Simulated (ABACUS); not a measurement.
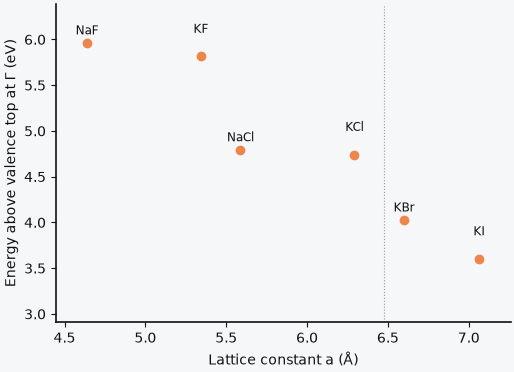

Lowest conduction level at Γ, counted from the valence-band top at Γ, for seven rocksalt crystals against the lattice constant, each in its database cell. All by ABACUS with LDA, without spin-orbit coupling, no moments; potentials: PseudoDojo NC SR 0.4.1 LDA stringent (NaF, KF, NaCl and NaI); PseudoDojo NC SR 0.4.1 LDA standard (KCl); GBRV ultrasoft 1.5 LDA (KBr and KI).

| compound | a (Å) | k mesh | Γ (eV) |
| --- | --- | --- | --- |
| NaF | 4.640 | 8×8×8 | 5.96 |
| KF | 5.344 | 7×7×7 | 5.81 |
| NaCl | 5.588 | 6×6×6 | 4.80 |
| KCl | 6.293 | 6×6×6 | 4.74 |
| KBr | 6.600 | 6×6×6 | 4.03 |
| KI | 7.066 | 6×6×6 | 3.60 |

> NaI (a = 6.473 Å, dotted line) is left out. Estimate its value at Γ.

A straight line through the other values at Γ gives 4.27 eV. The run gives 3.33 eV at Γ, so the line misses by 0.94 eV: a straight line in the lattice constant doesn't capture this level.

> Does the value at Γ follow the lattice constant?

Loosely: it tends to fall by about 1.1 eV per Å (correlation −0.91). More than one element changes from compound to compound, so size isn't the only cause. The lowest value is 3.33 eV (NaI) and the highest 5.96 eV (NaF).

LDA, GGA and most meta-GGA functionals understate gaps. Spin-orbit coupling is left out, which matters for I and Br. NaCl: the cell is a database's computed one. The cells aren't all at rest for this functional, so they lie at different pressures.

Run times: 7 timed runs behind this (LDA band structure; inputs of 2 atoms) took 2.1 to 39 s of wall time each (median 5.9 s), on 4 MPI ranks of various AMD EPYC and Intel Xeon processors. Launch command of the longest: `OMP_NUM_THREADS=1 mpirun -np 4 abacus > log`. The hosts were shared with other jobs.
